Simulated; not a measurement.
# Te2Au (C2/m): reference runs

Aim: a first look at Te2Au with PBEsol, on the cell as given and on a disturbed one, and energy against volume gives the equilibrium volume and stiffness.

Program: an electronic-structure code. These are calculated values, not measurements. Logs are shortened: lines on timing, memory, paths and dates and some standing lists are left out, and cuts for length are marked.

**1. Starting point**

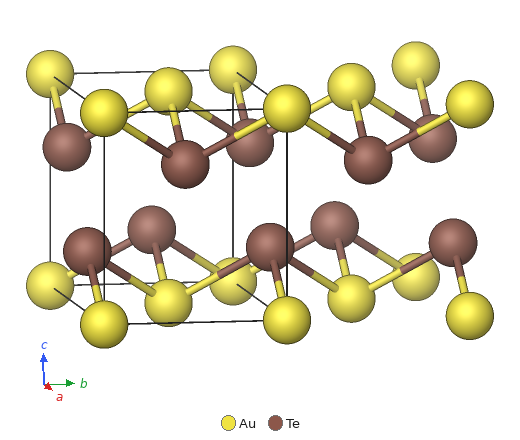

The structure, seen slightly off an axis (gold yellow, tellurium brown).

**2. Single point, PBEsol**

File input.yaml:

```yaml
crystal:
  lattice:
    - [3.59735, -2.2073, 0.0]
    - [3.59735, 2.2073, 0.0]
    - [-0.0033627501, 0.0, 5.0702988849]
  atoms:
    - { symbol: Au, position: [0.0, 0.0, 0.0] }
    - { symbol: Te, position: [0.31065, 0.31065, 0.71167] }
    - { symbol: Te, position: [0.68935, 0.68935, 0.28833] }
hamiltonian:
  xc: pbesol
  pseudopotentials: { kind: paw }
kpoints:
  mp_grid: { grid: [7, 7, 5] }
scf:
  occupations: { method: fermi_dirac, width: 0.05 }
output:
  forces: true
  stress: true
  eigenvalues: true
```

Potentials or basis: built-in PAW.

Run with:

```console
$ dft run input.yaml --threads 2 --pin off --max-ram 5632MiB --backend cpu --events-out ev --progress --plain --runs-dir out
```

The log of the run:

```text
Warning: RAYON_NUM_THREADS=2 ignored (pool sized by the plan → 2); use --threads N
Engine: dft, x86_64-unknown-linux-gnu
Pseudopotentials: kind: paw
Pseudopotential: Au, paw, valence charge 19, recommended cutoff 420 eV (normal), Au.paw
Pseudopotential: Te, paw, valence charge 16, recommended cutoff 420 eV (normal), Te.paw
Functional definition: PBEsol
  exchange = pbesol_x
  correlation = pbesol_c
Crystal: 3 atoms, lattice volume = 80.521 Å³
Basis set: ecut = 420 eV, 1559 PW (Γ), exchange–correlation on 60×60×72 points (8 copies of the dense FFT grid, shifted against one another)
Bands: 31, of which v1, the nominal top of the filled ones, is band 26 counted from 1 (25 counted from 0)
Symmetry: 4 space group operations
Space group: C2/m (ITA 12), of the structure as read, at distance tolerance 4.3e-5 Å
k-points: 72 of 245
Non-local potential: Au, projectors of the file, l = 0: 3, l = 1: 2, l = 2: 2, l = 3: 1
Non-local potential: Te, projectors of the file, l = 0: 2, l = 1: 2, l = 2: 2, l = 3: 2
PAW form: soft (Blöchl's): semilocal exchange-correlation on the pseudo side does not see the compensation charge
PAW frozen core: Au, regenerated for the run's functional, and the local potential with it (the file was generated under x = pbe(κ = 0.804, μ = 0.2195149727645171), c = pbe(β = 0.06672455060314922))
PAW frozen core: Te, regenerated for the run's functional, and the local potential with it (the file was generated under x = pbe(κ = 0.804, μ = 0.2195149727645171), c = pbe(β = 0.06672455060314922))
PAW one-centre angular grid: Au, 590 points (default); XC on 64 Gauss nodes
PAW one-centre angular grid: Te, 590 points (default); XC on 64 Gauss nodes
Initial density: superposition of atomic densities (neutral atoms: chi_scale 0, normalization atom), corrected by the library's trained network
Initial wavefunctions: pseudopotential atomic-orbital guess
Functional: x = pbesol(κ = 0.804, μ = 0.12345679012345678), c = pbesol(β = 0.046)
SCF iter   1: F=—  HF=-26810.332598 eV  |F-HF|=—  |Δ(HF+E_count)|=         —  Δρ=3.55e-3  dr2=1.03e-2  ethr=1.77e-3  ⟨swp⟩=7.1  Hψ=9872  notcnv=0
preconditioner: auto → LDOS  [metal: Δε(μ)=0.026 eV  Ē_g=9.221 eV  σ=0.050 eV  W_gap=0.13  n_scr=22 (ndim 8)  ℏωp=19.8 eV  f_vac=0.014  D(μ)=1.47/eV (n_scr^D=8)  β→1.0]
SCF iter   2: F=—  HF=-26810.330862 eV  |F-HF|=—  |Δ(HF+E_count)|=   1.74e-3  Δρ=2.16e-3  dr2=3.57e-3  ethr=2.03e-5  ⟨swp⟩=2.0  Hψ=4952  notcnv=0  defer=16
preconditioner: auto → Kerker (q_TF=auto, 2.528 Å⁻¹)  [metal: Δε(μ)=0.023 eV  Ē_g=9.246 eV  σ=0.050 eV  W_gap=0.11  n_scr=22 (ndim 8)  ℏωp=19.8 eV  f_vac=0.010  D(μ)=1.47/eV (n_scr^D=8)  β→0.5]
SCF iter   3: F=—  HF=-26810.329361 eV  |F-HF|=—  |Δ(HF+E_count)|=   1.50e-3  Δρ=4.98e-4  dr2=1.99e-4  ethr=6.99e-6  ⟨swp⟩=2.3  Hψ=3849  notcnv=0  defer=16
SCF iter   4: F=—  HF=-26810.329396 eV  |F-HF|=—  |Δ(HF+E_count)|=   3.50e-5  Δρ=1.48e-4  dr2=2.48e-5  ethr=3.90e-7  ⟨swp⟩=2.0  Hψ=2926  notcnv=0  defer=16
SCF iter   5: F=—  HF=-26810.329395 eV  |F-HF|=—  |Δ(HF+E_count)|=   4.93e-7  Δρ=5.02e-5  dr2=4.27e-6  ethr=4.86e-8  ⟨swp⟩=2.0  Hψ=2954  notcnv=0  defer=16
SCF iter   6: F=—  HF=-26810.329395 eV  |F-HF|=—  |Δ(HF+E_count)|=   2.90e-8  Δρ=1.77e-5  dr2=4.62e-7  ethr=8.37e-9  ⟨swp⟩=2.3  Hψ=2993  notcnv=0  defer=16
SCF iter   7: F=-26810.329395 eV  HF=-26810.329395 eV  |F-HF|=1.97e-8  |Δ(HF+E_count)|=   5.37e-9  Δρ=5.93e-6  dr2=5.75e-8  ethr=1.96e-10  ⟨swp⟩=7.2  Hψ=9605  notcnv=0
SCF 1 converged in 7 iterations: F = -26810.329395 eV  dr2 = 5.75e-8
SCF converged after 7 iterations
Free energy (F): -26810.329395 eV
Harris-Foulkes:  -26810.329395 eV  (|F-HF|=1.97e-8)
Internal energy: -26810.317002 eV  (E = F + TS)
E sigma→0 (E₀):  -26810.323199 eV
Entropy (-TS):   -0.012394 eV (-4.131 meV/atom)
Fermi energy:    11.921162 eV
--- Per-component energies (eV) ---
  E_band       = -814.238225
  E_kinetic    = 965.136217
  E_local      = -4727.752712  (includes V_loc(G=0)·N_el)
  E_nonlocal   = -539.706571
  E_hartree    = 2547.066369
  E_xc         = -473.272686
  E_vxc        = -482.853356  (∫ρ·V_xc dr)
  E_paw        = -18734.376360  (= ΣΔE_a)
  E_vpaw       = -1123.200101  (= ΣTr[D̂ρ^β])
  E_aug_tail   = 0.001050  (compensation charges beyond the density's cutoff)
  E_ewald      = -5848.471418
  E_core_change = 1.059109  (= ΣΔE_core)
  E_smearing   = -0.012394  (= −TS)
  E_closure    = -0.000000  (closes the sum)
  Σ components = -26810.329395   (vs F -26810.329395, Δ=0.00e0)
--- Forces (eV/Å), atoms counted from 1 ---
  atom   1  Au    -0.00000000     0.00000000     0.00000000
  atom   2  Te     0.11760090     0.00000000    -0.05811685
  atom   3  Te    -0.11760090    -0.00000000     0.05811685
  max |Σ_I F_I| component: 0.00e0 eV/Å
--- Stress (GPa, compression-positive) ---
       -0.762388      -0.000000      -0.997779
       -0.000000      -4.508644      -0.000000
       -0.997780      -0.000000      -1.902582
  P = ⅓ Tr σ = -2.3912 GPa (-23.912 kbar)
--- Band table (eV; the first three rows and the last of 72) ---
  k-point 0: bands = ["-94.0875", "-45.6191", "-45.4165", "-45.3813", "-25.3945", "-25.3814", "-25.3662", "-25.3544", "-25.3517", "-25.3424", "-25.3407", "-25.3388", "-25.3340", "-25.3249", "-1.4707", "1.8455", "5.6419", "6.2485", "6.3431", "7.4878", "7.5324", "8.4176", "10.8859", "10.9211", "11.8926", "11.9401", "12.7201", "14.5435", "14.8486", "16.6341", "18.8833"]
  k-point 1: bands = ["-94.0875", "-45.6191", "-45.4165", "-45.3813", "-25.3932", "-25.3811", "-25.3664", "-25.3538", "-25.3538", "-25.3437", "-25.3407", "-25.3381", "-25.3327", "-25.3254", "-1.2762", "1.2840", "6.0851", "6.3872", "6.4079", "7.4707", "7.5423", "8.5339", "10.4630", "10.7487", "11.8011", "12.3686", "12.4812", "14.4847", "15.7171", "16.4753", "18.1744"]
  k-point 2: bands = ["-94.0875", "-45.6191", "-45.4165", "-45.3813", "-25.3909", "-25.3807", "-25.3667", "-25.3571", "-25.3526", "-25.3457", "-25.3404", "-25.3374", "-25.3312", "-25.3262", "-0.7326", "0.2938", "6.2009", "6.5227", "7.0302", "7.4441", "7.5972", "9.1151", "10.0061", "10.3909", "10.5820", "12.9432", "12.9515", "15.4233", "16.2831", "16.3493", "17.0973"]
  k-point 71: bands = ["-94.0874", "-45.6197", "-45.4168", "-45.3815", "-25.3896", "-25.3796", "-25.3671", "-25.3575", "-25.3486", "-25.3438", "-25.3393", "-25.3385", "-25.3320", "-25.3286", "0.0989", "0.9562", "5.8651", "6.4088", "6.7393", "7.3063", "7.5786", "7.6782", "7.8403", "8.7373", "9.6378", "11.7236", "13.0859", "15.9876", "17.0740", "19.4538", "19.5646"]
```

It took 4.3 s on 2 threads of AMD EPYC 7R13 (Zen 3), shared host; peak memory 0.48 GiB.

Results:

- Free energy: -26810.3294 eV
- Pressure: -2.4 GPa
- Largest force: 0.131 eV/Å
- Band gap on the k mesh: none (metal or under the smearing width)

Forces on the atoms (eV/Å):
```
Au   0.000  0.000  0.000
Te   0.118  0.000 -0.058
Te  -0.118  0.000  0.058
```

Stress tensor (GPa, compression positive):
```
-0.76  0.00 -1.00
 0.00 -4.51  0.00
-1.00  0.00 -1.90
```

Levels at points of the mesh, in eV from the Fermi level:
```tsv
k point	band 21	band 22	band 23	band 24	band 25	band 26	band 27	band 28	band 29	band 30
(0.00, 0.00, 0.00)	-4.39	-3.50	-1.04	-1.00	-0.03	0.02	0.80	2.62	2.93	4.71
```

Spin-orbit coupling is left out, which matters for the levels of Au, Te.

**3. Single point, PBEsol (atoms moved at random, drawn with an rms of 0.05 Å)**

Edit input.yaml of step 2 so:

```diff
@@ -6,5 +6,5 @@
   atoms:
-    - { symbol: Au, position: [0.0, 0.0, 0.0] }
-    - { symbol: Te, position: [0.31065, 0.31065, 0.71167] }
-    - { symbol: Te, position: [0.68935, 0.68935, 0.28833] }
+    - { symbol: Au, position: [0.007522, 0.00842, 0.005879] }
+    - { symbol: Te, position: [0.307933, 0.312211, 0.712149] }
+    - { symbol: Te, position: [0.686302, 0.69557, 0.285751] }
 hamiltonian:
```

Potentials or basis: built-in PAW.

Run with:

```console
$ dft run input.yaml --threads 2 --pin off --max-ram 5632MiB --backend cpu --events-out ev --progress --plain --runs-dir out
```

Run time: 11 s. Hardware: 2 threads of AMD EPYC 7R13 (Zen 3), shared host; peak memory 0.53 GiB.

The run converged. Its results:

- Free energy: -26810.3161 eV
- Pressure: -2.1 GPa
- Largest force: 0.361 eV/Å
- Band gap on the k mesh: none (metal or under the smearing width)

Forces in eV/Å, atoms in the order of the input:
```
Au  -0.349  0.043  0.001
Te   0.330 -0.015 -0.146
Te   0.019 -0.028  0.145
```

Stress tensor (GPa, compression positive):
```
-0.30  0.03 -1.18
 0.03 -4.23 -0.05
-1.18 -0.05 -1.65
```

Levels at points of the mesh, in eV from the Fermi level:
```tsv
k point	band 22	band 23	band 24	band 25	band 26	band 27	band 28	band 29
(0.00, 0.00, 0.00)	-3.52	-1.04	-1.02	-0.01	0.05	0.83	2.60	2.89
```

Spin-orbit coupling is left out, which matters for the levels of Au, Te.

**4. Single point, PBEsol, 25.23 Å³/atom (volume scaled by 0.94)**

File input.yaml:

```yaml
crystal:
  lattice:
    - [3.5239140882, -2.1622404178, 0.0]
    - [3.5239140882, 2.1622404178, 0.0]
    - [-0.0032941033, 0.0, 4.9667943547]
  atoms:
    - { symbol: Au, position: [0.0, 0.0, 0.0] }
    - { symbol: Te, position: [0.31065, 0.31065, 0.71167] }
    - { symbol: Te, position: [0.68935, 0.68935, 0.28833] }
hamiltonian:
  xc: pbesol
  pseudopotentials: { kind: paw }
kpoints:
  mp_grid: { grid: [7, 7, 5] }
scf:
  occupations: { method: fermi_dirac, width: 0.05 }
output:
  forces: true
  stress: true
  eigenvalues: true
```

Run with:

```console
$ dft run input.yaml --threads 2 --pin off --max-ram 5632MiB --backend cpu --events-out ev --progress --plain --runs-dir out
```

Run time: 3.9 s. Hardware: 2 threads of AMD EPYC 7R13 (Zen 3), shared host; peak memory 0.48 GiB.

It converged, with:

```yaml
Free_energy: -26810.3306 eV
Pressure: 2.6 GPa
Largest_force: 0.535 eV/Å
Band_gap_on_the_k_mesh: none (metal or under the smearing width)
```

**5. Single point, PBEsol, 25.77 Å³/atom (volume scaled by 0.96)**

Edit input.yaml of step 4 so:

```diff
@@ -2,5 +2,5 @@
   lattice:
-    - [3.5239140882, -2.1622404178, 0.0]
-    - [3.5239140882, 2.1622404178, 0.0]
-    - [-0.0032941033, 0.0, 4.9667943547]
+    - [3.5487312022, -2.1774679647, 0.0]
+    - [3.5487312022, 2.1774679647, 0.0]
+    - [-0.003317302, 0.0, 5.0017729322]
   atoms:
```

Run with:

```console
$ dft run input.yaml --threads 2 --pin off --max-ram 5632MiB --backend cpu --events-out ev --progress --plain --runs-dir out
```

Wall time 3.9 s (2 threads of AMD EPYC 7R13 (Zen 3), shared host); peak memory 0.48 GiB.

It converged, with:

```
Free energy            : -26810.3473 eV
Pressure               : 0.7 GPa
Largest force          : 0.388 eV/Å
Band gap on the k mesh : none (metal or under the smearing width)
```

**6. Single point, PBEsol, 26.30 Å³/atom (volume scaled by 0.98)**

Edit input.yaml of step 5 so:

```diff
@@ -2,5 +2,5 @@
   lattice:
-    - [3.5487312022, -2.1774679647, 0.0]
-    - [3.5487312022, 2.1774679647, 0.0]
-    - [-0.003317302, 0.0, 5.0017729322]
+    - [3.5732059839, -2.1924854597, 0.0]
+    - [3.5732059839, 2.1924854597, 0.0]
+    - [-0.0033401806, 0.0, 5.036269008]
   atoms:
@@ -20 +20,5 @@
   eigenvalues: true
+  write_density: true
+  write_potential: true
+  elf: true
+  volumetric_format: npy
```

Potentials or basis: built-in PAW.

Run with:

```console
$ dft run input.yaml --threads 2 --pin off --max-ram 5632MiB --backend cpu --events-out ev --progress --plain --runs-dir out
```

Wall time 5.5 s (2 threads of AMD EPYC 7R13 (Zen 3), shared host); peak memory 0.49 GiB.

It converged, with:

- Free energy: -26810.3462 eV
- Pressure: -0.9 GPa
- Largest force: 0.253 eV/Å
- Band gap on the k mesh: none (metal or under the smearing width)

**7. Single point, PBEsol, 26.84 Å³/atom**

Edit input.yaml of step 6 so:

```diff
@@ -2,5 +2,5 @@
   lattice:
-    - [3.5732059839, -2.1924854597, 0.0]
-    - [3.5732059839, 2.1924854597, 0.0]
-    - [-0.0033401806, 0.0, 5.036269008]
+    - [3.59735, -2.2073, 0.0]
+    - [3.59735, 2.2073, 0.0]
+    - [-0.0033627501, 0.0, 5.0702988849]
   atoms:
@@ -20,5 +20 @@
   eigenvalues: true
-  write_density: true
-  write_potential: true
-  elf: true
-  volumetric_format: npy
```

Run with:

```console
$ dft run input.yaml --threads 2 --pin off --max-ram 5632MiB --backend cpu --events-out ev --progress --plain --runs-dir out
```

Wall time 4 s (2 threads of AMD EPYC 7R13 (Zen 3), shared host); peak memory 0.47 GiB.

Results (log left out):

```yaml
Free_energy: -26810.3294 eV
Pressure: -2.4 GPa
Largest_force: 0.131 eV/Å
Band_gap_on_the_k_mesh: none (metal or under the smearing width)
```

**8. Single point, PBEsol, 27.38 Å³/atom (volume scaled by 1.02)**

Edit input.yaml of step 7 so:

```diff
@@ -2,5 +2,5 @@
   lattice:
-    - [3.59735, -2.2073, 0.0]
-    - [3.59735, 2.2073, 0.0]
-    - [-0.0033627501, 0.0, 5.0702988849]
+    - [3.6211742042, -2.2219183068, 0.0]
+    - [3.6211742042, 2.2219183068, 0.0]
+    - [-0.0033850206, 0.0, 5.1038780018]
   atoms:
```

Run with:

```console
$ dft run input.yaml --threads 2 --pin off --max-ram 5632MiB --backend cpu --events-out ev --progress --plain --runs-dir out
```

Run time: 4.1 s. Hardware: 2 threads of AMD EPYC 7R13 (Zen 3), shared host; peak memory 0.49 GiB.

It converged, with:

```yaml
Free_energy: -26810.2987 eV
Pressure: -3.7 GPa
Largest_force: 0.028 eV/Å
Band_gap_on_the_k_mesh: none (metal or under the smearing width)
```

**9. Single point, PBEsol, 27.91 Å³/atom (volume scaled by 1.04)**

Edit input.yaml of step 8 so:

```diff
@@ -2,5 +2,5 @@
   lattice:
-    - [3.6211742042, -2.2219183068, 0.0]
-    - [3.6211742042, 2.2219183068, 0.0]
-    - [-0.0033850206, 0.0, 5.1038780018]
+    - [3.6446889813, -2.2363467521, 0.0]
+    - [3.6446889813, 2.2363467521, 0.0]
+    - [-0.0034070019, 0.0, 5.1370209954]
   atoms:
```

Potentials or basis: built-in PAW.

Run with:

```console
$ dft run input.yaml --threads 2 --pin off --max-ram 5632MiB --backend cpu --events-out ev --progress --plain --runs-dir out
```

The log of the run:

```text
Warning: RAYON_NUM_THREADS=2 ignored (pool sized by the plan → 2); use --threads N
[... 7 set-up lines as earlier in the session ...]
Crystal: 3 atoms, lattice volume = 83.742 Å³
[... 51 lines left out ...]
  max |Σ_I F_I| component: 6.94e-18 eV/Å
--- Stress (GPa, compression-positive) ---
       -3.763858      -0.000000      -0.346682
       -0.000000      -6.431095       0.000000
       -0.346683       0.000000      -4.277747
  P = ⅓ Tr σ = -4.8242 GPa (-48.242 kbar)
--- Band table (eV; the first three rows and the last of 72) ---
  k-point 0: bands = ["-94.6331", "-46.1561", "-45.9621", "-45.9287", "-26.0481", "-26.0377", "-26.0245", "-26.0104", "-26.0083", "-25.9991", "-25.9983", "-25.9958", "-25.9910", "-25.9820", "-1.8930", "1.1703", "5.2065", "5.7900", "5.8864", "6.9649", "7.0104", "7.8320", "10.2001", "10.2481", "11.1932", "11.2058", "11.9710", "13.6283", "14.2062", "15.9508", "18.1360"]
  k-point 1: bands = ["-94.6331", "-46.1561", "-45.9621", "-45.9287", "-26.0470", "-26.0374", "-26.0247", "-26.0122", "-26.0078", "-26.0002", "-25.9982", "-25.9953", "-25.9900", "-25.9823", "-1.7100", "0.6769", "5.6083", "5.9128", "5.9483", "6.9495", "7.0194", "7.9311", "9.8079", "10.0796", "11.0306", "11.6292", "11.7292", "13.7565", "14.9176", "15.7937", "17.4256"]
  k-point 2: bands = ["-94.6331", "-46.1561", "-45.9621", "-45.9287", "-26.0450", "-26.0371", "-26.0250", "-26.0150", "-26.0068", "-26.0018", "-25.9979", "-25.9948", "-25.9887", "-25.9829", "-1.2041", "-0.2216", "5.7353", "6.0579", "6.5100", "6.9253", "7.0689", "8.4414", "9.3779", "9.6768", "9.9124", "12.1526", "12.1645", "14.6842", "15.4885", "15.6142", "16.3833"]
  k-point 71: bands = ["-94.6330", "-46.1565", "-45.9624", "-45.9288", "-26.0438", "-26.0361", "-26.0255", "-26.0156", "-26.0042", "-25.9993", "-25.9965", "-25.9956", "-25.9893", "-25.9853", "-0.4379", "0.3592", "5.4271", "5.9530", "6.2502", "6.7983", "7.0500", "7.1430", "7.2954", "8.1663", "9.0335", "10.9952", "12.2939", "15.1185", "16.3486", "18.6195", "18.7231"]
```

Run time: 4.3 s. Hardware: 2 threads of AMD EPYC 7R13 (Zen 3), shared host; peak memory 0.48 GiB.

What came out:

```yaml
Free_energy: -26810.2558 eV
Pressure: -4.8 GPa
Largest_force: 0.089 eV/Å
Band_gap_on_the_k_mesh: none (metal or under the smearing width)
```

**10. Single point, PBEsol, 28.45 Å³/atom (volume scaled by 1.06)**

Edit input.yaml of step 9 so:

```diff
@@ -2,5 +2,5 @@
   lattice:
-    - [3.6446889813, -2.2363467521, 0.0]
-    - [3.6446889813, 2.2363467521, 0.0]
-    - [-0.0034070019, 0.0, 5.1370209954]
+    - [3.6679041867, -2.2505913829, 0.0]
+    - [3.6679041867, 2.2505913829, 0.0]
+    - [-0.0034287031, 0.0, 5.1697417566]
   atoms:
```

Run with:

```console
$ dft run input.yaml --threads 2 --pin off --max-ram 5632MiB --backend cpu --events-out ev --progress --plain --runs-dir out
```

It took 3.9 s on 2 threads of AMD EPYC 7R13 (Zen 3), shared host; peak memory 0.48 GiB.

Results (log left out):

- Free energy: -26810.2022 eV
- Pressure: -5.8 GPa
- Largest force: 0.181 eV/Å
- Band gap on the k mesh: none (metal or under the smearing width)

**11. Equation of state, PBEsol**

Potentials or basis: built-in PAW.

No new run: the results of the series are fitted here.

Results:

```yaml
Equilibrium_volume: 26.00 Å³/atom
Bulk_modulus_at_fixed_shape_and_positions: 81 GPa
Pressure_derivative_of_the_bulk_modulus: 5.1
```

Energy against volume, from the lowest point:
| volume (Å³/atom) | energy (meV/atom) |
| --- | --- |
| 25.230 | 5.58 |
| 25.767 | 0.00 |
| 26.303 | 0.36 |
| 26.840 | 5.96 |
| 27.377 | 16.18 |
| 27.914 | 30.48 |
| 28.451 | 48.36 |

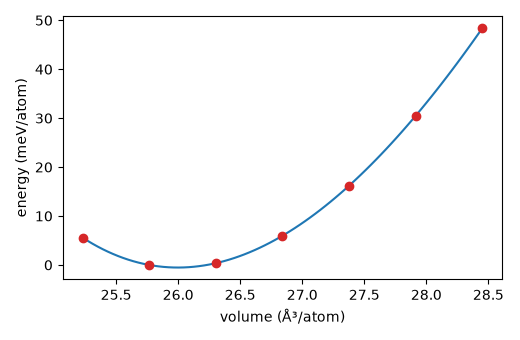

The points and the Birch-Murnaghan fit.

Caveat: the cell was scaled at fixed shape and fractional positions, which overstates the stiffness of a crystal with free parameters, most of all of layers and chains. The run has no spin-orbit coupling, so splittings on Au, Te are missing.

**12. Overview**

| task | cell | gap on the mesh (eV) | pressure (GPa) | largest force (eV/Å) |
| --- | --- | --- | --- | --- |
| single point | as given | none | -2.4 | 0.13 |
| single point | atoms moved at random, drawn with an rms of 0.05 Å | none | -2.1 | 0.36 |
| equation of state | as given | - | - | - |

Alike in all rows: level PBEsol; potentials or basis built-in PAW; no spin polarisation; k mesh 7 × 7 × 5; cutoff (eV) 420; smearing fermi-dirac 0.05 eV.

Caveats: the cell was scaled at fixed shape and fractional positions, which overstates the stiffness of a crystal with free parameters, most of all of layers and chains (some runs).

Absolute energies hang on the potentials; compare differences alone.
